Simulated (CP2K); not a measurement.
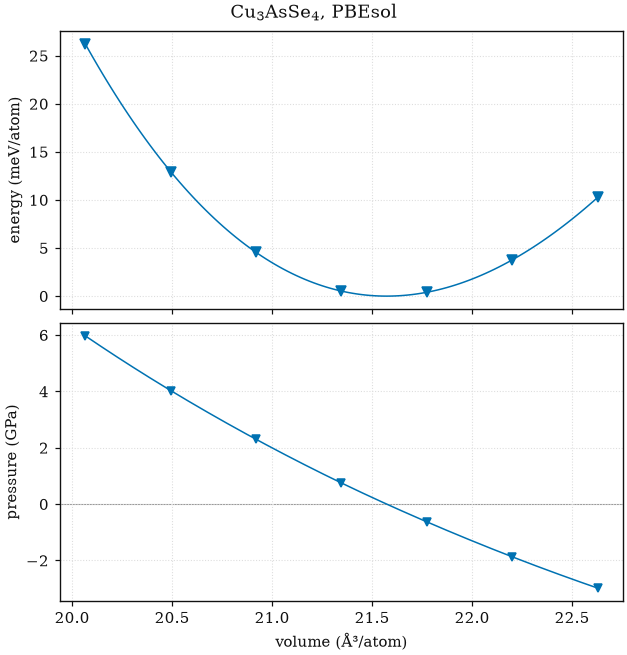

Method: DFT in Gaussian orbitals with a plane-wave density, no spin polarisation; energies at scaled volumes of the given cell, shape and fractions fixed, counted from the fit's minimum, third-order Birch-Murnaghan fit (CP2K 2026.2). Level: PBEsol.

- k mesh: 7×7×7
- occupations: Fermi–Dirac
- smearing width: 0.05 eV
- potentials: GTH PBE with UZH TZVP basis
- density cutoff: 6123 eV
- program settings: ngrids 4, basis sets Se TZVP-MOLOPT-PBE-GTH-q6, basis sets As TZVP-MOLOPT-PBE-GTH-q5, basis sets Cu TZVP-MOLOPT-PBE-GTH-q11, cutoff ry 450 Ry

Cell as given: a = 6.781 Å, b = 6.781 Å, c = 6.781 Å, α = 131.60°, β = 131.60°, γ = 70.86°; 8 atoms.

Caption: Energy and pressure against volume for Cu₃AsSe₄, space group I-42m (No. 121).

A third-order Birch–Murnaghan fit gives V0 = 21.57 Å³/atom, B0 = 69.7 GPa and B′ = 4.6. The energy is 26.21 meV/atom at volume 20.07 Å³/atom and 10.27 meV/atom at 22.63 Å³/atom; the lowest computed point is at volume 21.77 Å³/atom (0.40 meV/atom), and no other minimum shows. The pressure falls from 5.97 GPa at volume 20.07 Å³/atom to −2.98 GPa at 22.63 Å³/atom, and changes sign near 21.58 Å³/atom.

Limits of the calculation: the atomic fractions, and in a volume scan the shape, are frozen while scaling, which makes layered, chain and framework solids too stiff.

Cost: the PBEsol equation of state behind this (8 atoms in its input) needed 10 min of wall time on 3 threads of Arm Neoverse V2. The host was shared with other jobs, which can slow a run.
